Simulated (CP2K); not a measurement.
# Ba2N (R-3m) in CP2K: equation of state, part 2 of 2

CP2K 2026.2. Earlier steps stand in the parts before.

### Step 3. Single point, PBE, 34.33 Å³/atom (volume scaled by 0.98)

Input file ba2n_eos.inp:

```
&GLOBAL
  PROJECT ba2n_eos
  RUN_TYPE ENERGY_FORCE
  PRINT_LEVEL LOW
&END GLOBAL
&FORCE_EVAL
  METHOD QS
  STRESS_TENSOR ANALYTICAL
  &DFT
    BASIS_SET_FILE_NAME BASIS_MOLOPT_UZH
    POTENTIAL_FILE_NAME POTENTIAL_UZH
    WFN_RESTART_FILE_NAME previous-RESTART.kp
    &MGRID
      CUTOFF 450
      REL_CUTOFF 60
      NGRIDS 5
    &END MGRID
    &QS
      METHOD GPW
      EPS_DEFAULT 1.0E-10
    &END QS
    &KPOINTS
      SCHEME MONKHORST-PACK 8 8 8
      GAMMA_CENTERED T
      SYMMETRY T
      SYMMETRY_BACKEND SPGLIB
    &END KPOINTS
    &SCF
      SCF_GUESS RESTART
      EPS_SCF 1.0E-6
      MAX_SCF 100
      ADDED_MOS 12
      CHOLESKY OFF
      EPS_EIGVAL 1.0E-7
      &DIAGONALIZATION ON
        ALGORITHM STANDARD
      &END DIAGONALIZATION
      &MIXING ON
        METHOD BROYDEN_MIXING
        ALPHA 0.4
        BETA 1.5
        NBUFFER 8
      &END MIXING
      &SMEAR ON
        METHOD FERMI_DIRAC
        ELECTRONIC_TEMPERATURE [K] 580.226
      &END SMEAR
    &END SCF
    &XC
      &XC_FUNCTIONAL
        &GGA_X_PBE
        &END GGA_X_PBE
        &GGA_C_PBE
        &END GGA_C_PBE
      &END XC_FUNCTIONAL
    &END XC
    &PRINT
      &KPOINTS ON
      &END KPOINTS
      &MULLIKEN ON
      &END MULLIKEN
      &MO ON
        ENERGIES T
        OCCUPATION_NUMBERS T
        &EACH
          QS_SCF 0
        &END EACH
        ADD_LAST NUMERIC
      &END MO
    &END PRINT
  &END DFT
  &SUBSYS
    &CELL
      A 7.7760317233 0.0000000000 0.0000000000
      B 6.7462214202 3.8671909587 0.0000000000
      C 6.7462214201 1.7964792531 3.4245916844
      PERIODIC XYZ
    &END CELL
    &COORD
      SCALED
      Ba  0.7335300000 0.7335300000 0.7335300000
      Ba  0.2664700000 0.2664700000 0.2664700000
      N   0.0000000000 0.0000000000 0.0000000000
    &END COORD
    &KIND Ba
      BASIS_SET TZVP-MOLOPT-PBE-GTH-q10
      POTENTIAL GTH-PBE-q10
    &END KIND
    &KIND N
      BASIS_SET TZVP-MOLOPT-PBE-GTH-q5
      POTENTIAL GTH-PBE-q5
    &END KIND
    &PRINT
      &ATOMIC_COORDINATES ON
      &END ATOMIC_COORDINATES
      &CELL ON
      &END CELL
      &SYMMETRY ON
      &END SYMMETRY
    &END PRINT
  &END SUBSYS
  &PRINT
    &FORCES ON
    &END FORCES
    &STRESS_TENSOR ON
    &END STRESS_TENSOR
  &END PRINT
&END FORCE_EVAL
```

Potentials or basis: POTENTIAL_UZH Ba GTH-PBE-q10, N GTH-PBE-q5; TZVP-MOLOPT-PBE-GTH basis.

The run is started by

```sh
$ OMP_NUM_THREADS=1 cp2k.psmp -i ba2n_eos.inp -o ba2n_eos.out
```

ba2n_eos.out:

```text

 CP2K| version string:                                       CP2K version 2026.2
 CP2K| Input file name                                              ba2n_eos.inp

 GLOBAL| Force Environment number                                              1
 GLOBAL| Basis set file name                                    BASIS_MOLOPT_UZH
 GLOBAL| Potential file name                                       POTENTIAL_UZH
 GLOBAL| MM Potential file name                                     MM_POTENTIAL
 GLOBAL| Coordinate file name                                      __STD_INPUT__
 GLOBAL| Method name                                                        CP2K
 GLOBAL| Project name                                                   ba2n_eos
 GLOBAL| Run type                                                   ENERGY_FORCE
 GLOBAL| FFT library                                                       FFTW3
[... 6 lines left out ...]
 GLOBAL| Total number of message passing processes                             1
 GLOBAL| Number of threads for this process                                    1
 GLOBAL| CPU model name                                            AMD EPYC 9R14

 CELL| Volume [angstrom^3]:                                           102.982265
 CELL| Vector a [angstrom]:       7.776     0.000     0.000   |a| =     7.776032
 CELL| Vector b [angstrom]:       6.746     3.867     0.000   |b| =     7.776032
 CELL| Vector c [angstrom]:       6.746     1.796     3.425   |c| =     7.776032
 CELL| Angle (b,c), alpha [degree]:                                    29.822977
 CELL| Angle (a,c), beta  [degree]:                                    29.822977
 CELL| Angle (a,b), gamma [degree]:                                    29.822977
 CELL| Numerically orthorhombic:                                              NO
[... 601 lines left out ...]
 MO|     24               0.501833              13.655563               0.000000
 MO|     25               0.545498              14.843746               0.000000
 MO| Sum:                                                              25.826809
 MO| E(Fermi):            0.244001 a.u.          6.639602 eV

 [... the levels of further k-points ...]

 !-----------------------------------------------------------------------------!
                     Mulliken Population Analysis

 #  Atom  Element  Kind  Atomic population                           Net charge
       1     Ba       1          9.357447                              0.642553
       2     Ba       1          9.357447                              0.642553
       3     N        2          6.285106                             -1.285106
 # Total charge                             25.000000                 -0.000000

 !-----------------------------------------------------------------------------!

 ENERGY| Total FORCE_EVAL ( QS ) energy [hartree]            -60.871994642806847

 FORCES| Atomic forces [hartree/bohr]
 FORCES|   Atom     x               y               z               |f|
 FORCES|      1  2.36851925E-03  6.30722391E-04  3.81373219E-04   2.48055230E-03
 FORCES|      2 -2.36851949E-03 -6.30722454E-04 -3.81373257E-04   2.48055255E-03
 FORCES|      3  2.36385204E-10  6.29294318E-11  3.80303126E-11   2.47556827E-10
 FORCES| Sum    -5.17807550E-13 -1.45231704E-13 -6.09206554E-14
 FORCES| Total atomic force                                       5.41228448E-13

 STRESS| Analytical stress tensor [bar]
 STRESS|                        x                   y                   z
 STRESS|      x        1.45657332391E+04   7.48484108414E+02   4.52585866701E+02
 STRESS|      y        7.48484108414E+02   1.19543001744E+04   1.20517276806E+02
 STRESS|      z        4.52585866701E+02   1.20517276806E+02   1.18278494031E+04
 STRESS| 1/3 Trace                                             1.27826276055E+04
 STRESS| Determinant                                           2.05029751297E+12

 STRESS| Eigenvectors and eigenvalues of the analytical stress tensor [bar]
 STRESS|                        1                   2                   3
 STRESS| Eigenvalues   1.17549736591E+04   1.17549847961E+04   1.48379243614E+04
 STRESS|      x          -0.219488530956     -0.200285016659      0.954835429213
 STRESS|      y           0.254785486532      0.932970009944      0.254266231335
 STRESS|      z           0.941758536267     -0.299086730977      0.153746501494
```

Run time: 3.2 min. Hardware: 1 thread of AMD EPYC 9R14 (Zen 4), shared host; peak memory 1 GiB.

What came out:

```
Free energy            : -1656.4112 eV
Pressure               : 1.3 GPa
Largest force          : 0.128 eV/Å
Band gap on the k mesh : none (metal or under the smearing width)
Mulliken charges       : Ba +0.64; N -1.29 e
```

Caveat: Mulliken charges move with the basis; the basis of atomic orbitals isn't converged, which shifts pressures, moduli and gaps.

### Step 4. Single point, PBE, 35.73 Å³/atom (volume scaled by 1.02)

Edit ba2n_eos.inp of step 3 so:

```diff
@@ -73,5 +73,5 @@
     &CELL
-      A 7.7760317233 0.0000000000 0.0000000000
-      B 6.7462214202 3.8671909587 0.0000000000
-      C 6.7462214201 1.7964792531 3.4245916844
+      A 7.8804204443 0.0000000000 0.0000000000
+      B 6.8367855345 3.9191057570 0.0000000000
+      C 6.8367855344 1.8205959464 3.4705648438
       PERIODIC XYZ
```

The run is started by

```sh
$ OMP_NUM_THREADS=1 cp2k.psmp -i ba2n_eos.inp -o ba2n_eos.out
```

Wall time 3.2 min (1 thread of AMD EPYC 9R14 (Zen 4), shared host); peak memory 1.1 GiB.

The run converged. Its results:

* Free energy: -1656.4270 eV
* Pressure: 0.0 GPa
* Largest force: 0.094 eV/Å
* Band gap on the k mesh: none (metal or under the smearing width)
* Mulliken charges: Ba +0.64; N -1.28 e

Caveat: Mulliken charges move with the basis; the basis of atomic orbitals isn't converged, which shifts pressures, moduli and gaps.

### Step 5. Single point, PBE, 33.63 Å³/atom (volume scaled by 0.96)

Edit ba2n_eos.inp of step 4 so:

```diff
@@ -73,5 +73,5 @@
     &CELL
-      A 7.8804204443 0.0000000000 0.0000000000
-      B 6.8367855345 3.9191057570 0.0000000000
-      C 6.8367855344 1.8205959464 3.4705648438
+      A 7.7227695605 0.0000000000 0.0000000000
+      B 6.7000129740 3.8407025181 0.0000000000
+      C 6.7000129739 1.7841742146 3.4011348408
       PERIODIC XYZ
```

The run is started by

```sh
$ OMP_NUM_THREADS=1 cp2k.psmp -i ba2n_eos.inp -o ba2n_eos.out
```

Wall time 3.4 min (1 thread of AMD EPYC 9R14 (Zen 4), shared host); peak memory 1 GiB.

It converged, with:

```
Free energy            : -1656.3897 eV
Pressure               : 2.0 GPa
Largest force          : 0.250 eV/Å
Band gap on the k mesh : none (metal or under the smearing width)
Mulliken charges       : Ba +0.64; N -1.29 e
```

Caveat: Mulliken charges move with the basis; the basis of atomic orbitals isn't converged, which shifts pressures, moduli and gaps.

### Step 6. Single point, PBE, 36.43 Å³/atom (volume scaled by 1.04)

Edit ba2n_eos.inp of step 5 so:

```diff
@@ -73,5 +73,5 @@
     &CELL
-      A 7.7227695605 0.0000000000 0.0000000000
-      B 6.7000129740 3.8407025181 0.0000000000
-      C 6.7000129739 1.7841742146 3.4011348408
+      A 7.9315934395 0.0000000000 0.0000000000
+      B 6.8811814898 3.9445552088 0.0000000000
+      C 6.8811814897 1.8324183292 3.4931016106
       PERIODIC XYZ
```

Potentials or basis: POTENTIAL_UZH Ba GTH-PBE-q10, N GTH-PBE-q5; TZVP-MOLOPT-PBE-GTH basis.

The run is started by

```sh
$ OMP_NUM_THREADS=1 cp2k.psmp -i ba2n_eos.inp -o ba2n_eos.out
```

Wall time 3.4 min (1 thread of AMD EPYC 9R14 (Zen 4), shared host); peak memory 1.1 GiB.

Results (log left out):

| Property | Result |
| --- | --- |
| Free energy | -1656.4230 eV |
| Pressure | -0.6 GPa |
| Largest force | 0.194 eV/Å |
| Band gap on the k mesh | none (metal or under the smearing width) |
| Mulliken charges | Ba +0.64; N -1.27 e |

Caveat: Mulliken charges move with the basis; the basis of atomic orbitals isn't converged, which shifts pressures, moduli and gaps.

### Step 7. Single point, PBE, 32.93 Å³/atom (volume scaled by 0.94)

Edit ba2n_eos.inp of step 6 so:

```diff
@@ -73,5 +73,5 @@
     &CELL
-      A 7.9315934395 0.0000000000 0.0000000000
-      B 6.8811814898 3.9445552088 0.0000000000
-      C 6.8811814897 1.8324183292 3.4931016106
+      A 7.6687624120 0.0000000000 0.0000000000
+      B 6.6531582034 3.8138435798 0.0000000000
+      C 6.6531582033 1.7716970636 3.3773499029
       PERIODIC XYZ
```

The run is started by

```sh
$ OMP_NUM_THREADS=1 cp2k.psmp -i ba2n_eos.inp -o ba2n_eos.out
```

Run time: 4.2 min. Hardware: 1 thread of AMD EPYC 9R14 (Zen 4), shared host; peak memory 1 GiB.

Results (log left out):

```
Free energy            : -1656.3580 eV
Pressure               : 2.8 GPa
Largest force          : 0.381 eV/Å
Band gap on the k mesh : none (metal or under the smearing width)
Mulliken charges       : Ba +0.64; N -1.29 e
```

Caveat: Mulliken charges move with the basis; the basis of atomic orbitals isn't converged, which shifts pressures, moduli and gaps.

### Step 8. Single point, PBE, 37.13 Å³/atom (volume scaled by 1.06)

Edit ba2n_eos.inp of step 7 so:

```diff
@@ -73,5 +73,5 @@
     &CELL
-      A 7.6687624120 0.0000000000 0.0000000000
-      B 6.6531582034 3.8138435798 0.0000000000
-      C 6.6531582033 1.7716970636 3.3773499029
+      A 7.9821145051 0.0000000000 0.0000000000
+      B 6.9250118529 3.9696804416 0.0000000000
+      C 6.9250118528 1.8440900983 3.5153512653
       PERIODIC XYZ
```

The run is started by

```sh
$ OMP_NUM_THREADS=1 cp2k.psmp -i ba2n_eos.inp -o ba2n_eos.out
```

It took 3.9 min on 1 thread of AMD EPYC 9R14 (Zen 4), shared host; peak memory 1.1 GiB.

Results (log left out):

```
Free energy            : -1656.4118 eV
Pressure               : -1.1 GPa
Largest force          : 0.289 eV/Å
Band gap on the k mesh : none (metal or under the smearing width)
Mulliken charges       : Ba +0.63; N -1.27 e
```

Caveat: Mulliken charges move with the basis; the basis of atomic orbitals isn't converged, which shifts pressures, moduli and gaps.

### Step 9. Equation of state, PBE

Potentials or basis: POTENTIAL_UZH Ba GTH-PBE-q10, N GTH-PBE-q5; TZVP-MOLOPT-PBE-GTH basis.

No new run: the results of the series are fitted here.

What came out:

| Item | Value |
| --- | --- |
| Equilibrium volume | 35.70 Å³/atom |
| Bulk modulus at fixed shape and positions | 30 GPa |
| Pressure derivative of the bulk modulus | 3.6 |

Energy against volume, from the lowest point:
```csv
volume (Å³/atom),energy (meV/atom)
32.926,23.01
33.627,12.45
34.327,5.27
35.028,1.18
35.729,0.00
36.429,1.35
37.130,5.08
```

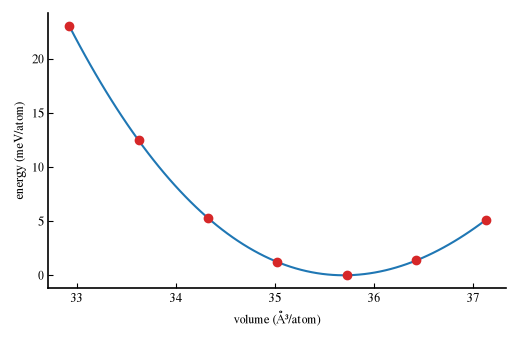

Energy against volume with the fitted curve.

Caveat: the cell was scaled at fixed shape and fractional positions, which overstates the stiffness of a crystal with free parameters, most of all of layers and chains; the basis of atomic orbitals isn't converged, which shifts pressures, moduli and gaps. Spin-orbit coupling is left out, which matters for the levels of Ba.
